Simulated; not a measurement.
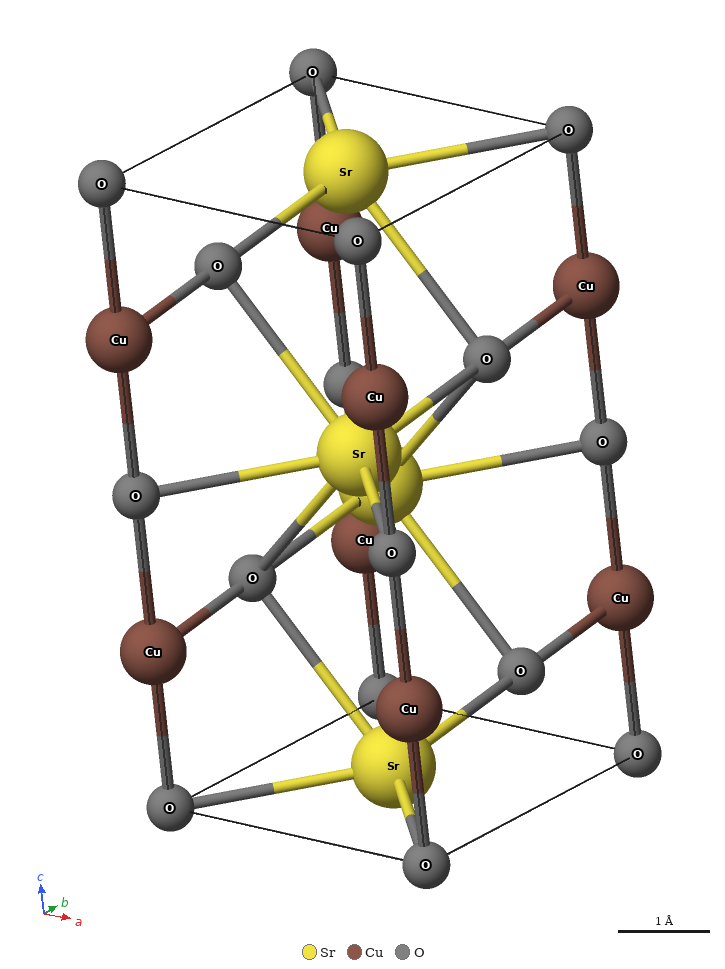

View slightly off an axis, drawn as a ball-and-stick model. The parallelepiped is the cell (the run's own, in a reduced setting).

```
CELL_PARAMETERS angstrom
0.00000 0.00000 -3.47179
-6.31996 -1.94859 1.73590
0.00000 7.79435 0.00000
ATOMIC_POSITIONS crystal
Sr 0.64760 0.29520 0.07380
Sr 0.64760 0.29520 0.57380
Sr 0.35240 0.70480 0.42620
Sr 0.35240 0.70480 0.92620
Cu 0.00000 0.00000 0.25000
Cu 0.00000 0.00000 0.75000
O 0.84600 0.69200 0.17300
O 0.84600 0.69200 0.67300
O 0.15400 0.30800 0.32700
O 0.15400 0.30800 0.82700
O 0.00000 0.00000 0.00000
O 0.00000 0.00000 0.50000
```

Method: DFT, PAW plane waves, PBE+U; a kinetic-energy cutoff of 420 eV, k-points about 0.33 Å⁻¹ apart, Gaussian smearing of 0.035 eV, U = 3.16 eV and J = 0.70 eV on Cu d, collinear spins.

What moments result, and how are they ordered?

In the lowest state found: antiferromagnetic (within this cell). Site moments: 1 Cu +0.4 μB and 1 Cu −0.4 μB. The net spin moment of the whole cell is 0.0 μB.

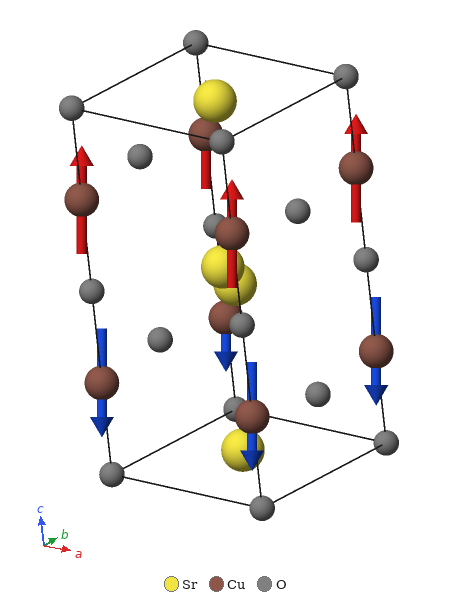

Arrows are the site magnetic moments above 0.25 μB (those induced on non-metal atoms are left out); longer means larger, and red and blue are up and down (without spin-orbit coupling the axis itself is arbitrary).

Note that this is a structure as deposited in the Crystallography Open Database, scaled to 98.9 % of the listed volume, and that it hasn't been relaxed. It was run through an electronic-structure code as a DFT input.

At this level of theory the cell isn't at rest (compressed, at 5 GPa), so its distances can differ from those at equilibrium, the more so the softer the solid, and its magnetic state may change on relaxation.

Run time: the run behind this (12 atoms in its input) took 1.9 min (wall time) on 2 threads (processor not recorded). The program was a development build.
